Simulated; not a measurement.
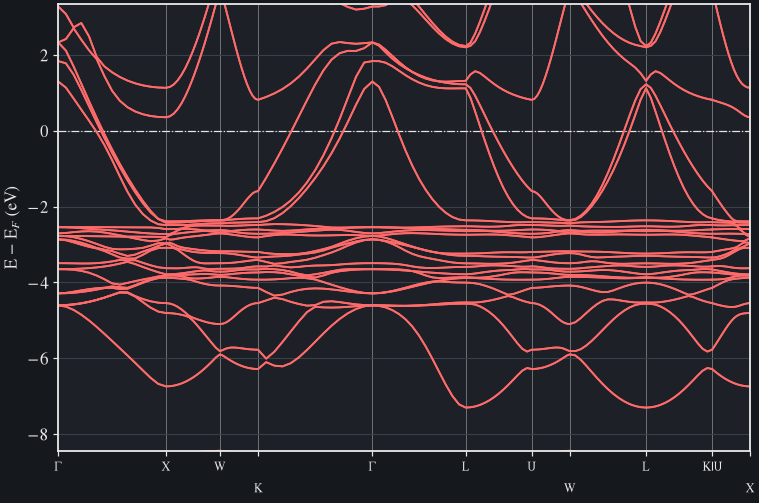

Band structure. Energies are counted from the Fermi level.

Which Bravais lattice do the labels of the path belong to?

A face-centred cubic lattice: the path Γ–X–W–K–Γ–L–U–W–L–K|U–X runs through the special points of its Brillouin zone.

This input was run:

```yaml
crystal:
  lattice:
    - [0.0, 3.083025, 3.083025]
    - [3.083025, 0.0, 3.083025]
    - [3.083025, 3.083025, 0.0]
  atoms:
    - { symbol: Sn, position: [0.0, 0.0, 0.0] }
    - { symbol: Cu, position: [0.25, 0.25, 0.25] }
    - { symbol: Cu, position: [0.75, 0.75, 0.75] }
    - { symbol: Cu, position: [0.5, 0.5, 0.5] }
hamiltonian:
  xc: pbesol
  pseudopotentials: { kind: paw_fr }
magnetization:
  noncollinear: true
  spin_orbit: true
kpoints:
  mp_grid: { grid: [8, 8, 8] }
  band_path:
    path:
      - [[0.0, 0.0, 0.0], [0.5, 0.0, 0.5], [0.5, 0.25, 0.75], [0.375, 0.375, 0.75], [0.0, 0.0, 0.0], [0.5, 0.5, 0.5], [0.625, 0.25, 0.625], [0.5, 0.25, 0.75], [0.5, 0.5, 0.5], [0.375, 0.375, 0.75]]
      - [[0.625, 0.25, 0.625], [0.5, 0.0, 0.5]]
    npoints: 14
scf:
  occupations: { method: fermi_dirac, width: 0.05 }
  n_extra_bands: 10
output:
  forces: true
  stress: true
  eigenvalues: true
  fatbands: false
```

System: Cu3Sn, space group Fm-3m, 4 atoms in the primitive cell.

Method: PBEsol, built-in PAW, spin-orbit coupling, no magnetisation, 8×8×8 k mesh, 420 eV cutoff, Fermi-Dirac smearing of 0.05 eV.

Does this material conduct, going by its bands?

A metal: 6 spinor bands cross the Fermi level along this path (the two partners of a degenerate pair count as two).

The PAW data sets were made with another functional. The cell is at −6 GPa in this functional. The cell comes from a database of computed structures, and whether it is the stable form of this composition wasn't checked.

Cost: the PBEsol band structure with spin-orbit coupling behind this (4 atoms in its input) needed 71 s of wall time on 2 threads of Arm Neoverse V2, with a peak memory of 0.92 GiB. Command: `dft run input.yaml --threads 2 --pin off --max-ram 5632MiB --backend cpu --events-out ev --progress --plain --runs-dir out`. The host was shared, so the time is rough. The program was a development build.
